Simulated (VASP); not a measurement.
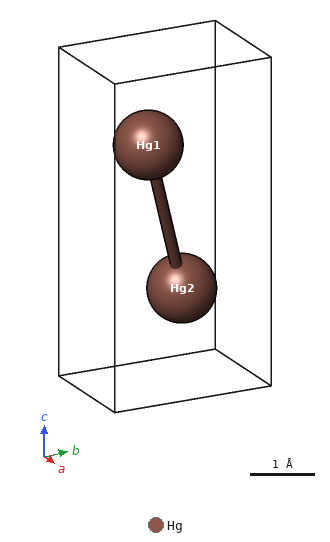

The structure as given in the input (ball-and-stick view of the cell of the calculation, seen slightly off an axis; atoms are numbered from 1 in the order of the input).

# Hg: a changed input and its effect

System: Hg (2 atoms in the cell).
Method of run A: Kohn-Sham DFT of a periodic cell, PBE with D3(BJ), VASP PAW PBE potentials, recommended, no spin polarisation (VASP 6.6.1).

The structure derives from a Materials Project entry. 

**INCAR, run A**
```
SYSTEM = Hg
  PREC = Accurate
  ENCUT = 520
  EDIFF = 1E-7
  ISMEAR = 0
  SIGMA = 0.15
  LREAL = .False.
  LASPH = .True.
  NELM = 80
  ALGO = Fast
  ISIF = 2
  LWAVE = .False.
  LCHARG = .False.
  GGA = PE
  IVDW = 12
  NBANDS = 19
```

**KPOINTS, run A**
```
regular mesh
0
Gamma
  18 18 10
  0 0 0
```

**POSCAR, run A**
```
Hg
1.0
    3.4855634336      0.0000000000      0.0000000000
   -1.7427817168      3.0185864800      0.0000000000
    0.0000000000      0.0000000000      5.2806286018
Hg
2
Direct
    0.6666666667      0.3333333333      0.7500000000
    0.3333333333      0.6666666667      0.2500000000
```

Launched with:
```bash
cat potpaw_PBE.64/Hg/POTCAR > POTCAR
mpirun -np 1 vasp_std > vasp.out
```

Hardware: 1 thread of Intel Xeon (Granite Rapids), 192 GiB of memory available, shared host.

**OSZICAR and lines of OUTCAR (run A)**
```
N       E                     dE             d eps       ncg     rms          rms(c)
DAV:   1     0.176785124998E+03    0.17679E+03   -0.12265E+04  8468   0.120E+03
DAV:   2     0.398365001851E+01   -0.17280E+03   -0.16435E+03  8787   0.308E+02
DAV:   3    -0.370165035595E+00   -0.43538E+01   -0.43391E+01  9643   0.533E+01
DAV:   4    -0.377620046953E+00   -0.74550E-02   -0.74541E-02  9133   0.221E+00
DAV:   5    -0.377633031888E+00   -0.12985E-04   -0.12985E-04  9237   0.869E-02    0.307E+00
RMM:   6    -0.347417450239E+00    0.30216E-01   -0.71812E-02  8480   0.220E+00    0.241E+00
RMM:   7    -0.346053208387E+00    0.13642E-02   -0.14287E-02  8733   0.798E-01    0.962E-01
RMM:   8    -0.346159244210E+00   -0.10604E-03   -0.18798E-03  8887   0.518E-01    0.539E-02
RMM:   9    -0.346196354504E+00   -0.37110E-04   -0.15381E-04  9207   0.103E-01    0.357E-02
RMM:  10    -0.346209888586E+00   -0.13534E-04   -0.41394E-05  9006   0.733E-02    0.808E-03
RMM:  11    -0.346209505741E+00    0.38285E-06   -0.23680E-06  9387   0.133E-02    0.177E-03
RMM:  12    -0.346209615117E+00   -0.10938E-06   -0.17587E-07  7173   0.422E-03    0.505E-04
RMM:  13    -0.346209618310E+00   -0.31923E-08   -0.16662E-08  5822   0.100E-03
   1 F= -.11007351E+01 E0= -.10989311E+01  d E =-.360800E-02
[... from OUTCAR:]
  energy without entropy =       -0.34260162  energy(sigma->0) =       -0.34440562
 E-fermi :   1.2541     XC(G=0):  -9.9641     alpha+bet : -5.6267
  external pressure =       -8.05 kB  Pullay stress =        0.00 kB
  free  energy   TOTEN  =        -1.1007351422 eV
  energy  without entropy=       -1.0971271458  energy(sigma->0) =       -1.09893114
```

For run B the input was changed thus:
```diff
-  EDIFF = 1E-7
+  EDIFF = 1E-6
-  NELM = 80
+  NELM = 100
-regular mesh
+Automatic mesh
-    3.4855634336      0.0000000000      0.0000000000
-   -1.7427817168      3.0185864800      0.0000000000
-    0.0000000000      0.0000000000      5.2806286018
+    3.2196668750      0.0000000000      0.0000000000
+   -1.6098334375      2.7883133055      0.0000000000
+    0.0000000000      0.0000000000      5.5011228226
```

How does run B compare with run A?

With the same functional and potentials, run B lies 4.2 meV per atom higher (other lines of the input change too). The pressure goes from −0.80 to 0.94 GPa. The volume per atom goes from 27.78 to 24.69 Å³. The SCF takes 11 iterations against 13. The plane waves at Γ go from 1522.0 to 1362.0. On the same kind of shared host run B took about 0.49 times as long.

**OSZICAR and lines of OUTCAR (run B)**
```
N       E                     dE             d eps       ncg     rms          rms(c)
DAV:   1     0.181055599005E+03    0.18106E+03   -0.12500E+04  8436   0.122E+03
DAV:   2     0.395771993181E+01   -0.17710E+03   -0.16901E+03  8814   0.316E+02
DAV:   3    -0.289193607213E+00   -0.42469E+01   -0.42312E+01  9692   0.538E+01
DAV:   4    -0.296089531530E+00   -0.68959E-02   -0.68943E-02  9165   0.211E+00
DAV:   5    -0.296099738971E+00   -0.10207E-04   -0.10207E-04  9385   0.790E-02    0.451E+00
RMM:   6    -0.247608391740E+00    0.48491E-01   -0.10810E-01  8486   0.275E+00    0.340E+00
RMM:   7    -0.244878748796E+00    0.27296E-02   -0.24560E-02  8737   0.110E+00    0.110E+00
RMM:   8    -0.244599611614E+00    0.27914E-03   -0.36164E-03  8878   0.697E-01    0.751E-02
RMM:   9    -0.244639310468E+00   -0.39699E-04   -0.13954E-04  9194   0.108E-01    0.541E-02
RMM:  10    -0.244656755837E+00   -0.17445E-04   -0.40310E-05  9109   0.749E-02    0.810E-03
RMM:  11    -0.244656502229E+00    0.25361E-06   -0.27382E-06  6339   0.148E-02
   1 F= -.10924313E+01 E0= -.10882288E+01  d E =-.840502E-02
[... from OUTCAR:]
  energy without entropy =       -0.23625148  energy(sigma->0) =       -0.24045399
 E-fermi :   2.1590     XC(G=0): -10.6100     alpha+bet : -6.3301
  external pressure =        9.40 kB  Pullay stress =        0.00 kB
  free  energy   TOTEN  =        -1.0924312681 eV
  energy  without entropy=       -1.0840262506  energy(sigma->0) =       -1.08822876
```

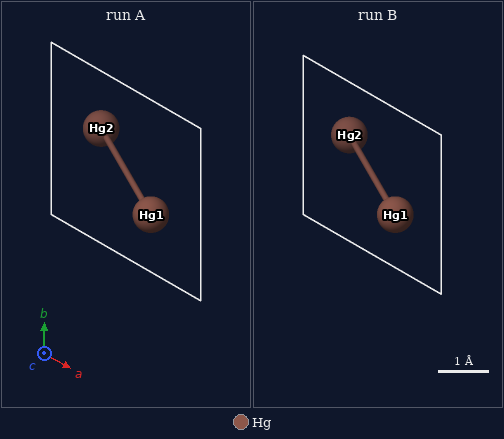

The two input geometries at one scale (ball-and-stick view of the cell of the calculation, along the c axis). The atoms keep their places relative to the cell (all moves are under 0.005 Å). Cell: a = b 3.486 → 3.220 Å (−7.6 %), c 5.281 → 5.501 Å (+4.2 %). Volume −11.1 %. Among the contacts that change: Hg1–Hg1 3.486 → 3.220 Å.

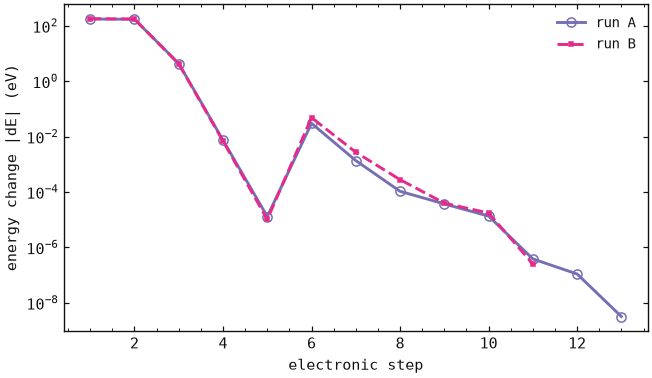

Convergence of the two runs: energy change |dE| against the electronic step. Run A takes 13 steps in all, and run B takes 11.

**The two runs side by side**

| quantity | run A | run B |
| --- | --- | --- |
| outcome | converged | converged |
| free energy per atom (eV) | −0.5504 | −0.5462 |
| energy per atom, smearing taken to zero (eV) | −0.5495 | −0.5441 |
| gap on the mesh (eV) | 0.00 | 0.00 |
| pressure (GPa) | −0.80 | 0.94 |
| volume per atom (Å³) | 27.78 | 24.69 |
| largest force (eV/Å) | 0.000 | 0.000 |
| SCF iterations | 13 | 11 |
| irreducible k-points | 222 | 222 |
| plane waves at Γ | 1522 | 1362 |

For both runs: Spin–orbit coupling is left out, which matters for Hg.

Of two timed runs behind this (PBE+D3(BJ) single point; inputs of 2 atoms), the shorter took 47 s of wall time and the longer 95 s, on one MPI rank of Intel Xeon 6975P-C (Granite Rapids). The machines were shared with other jobs.
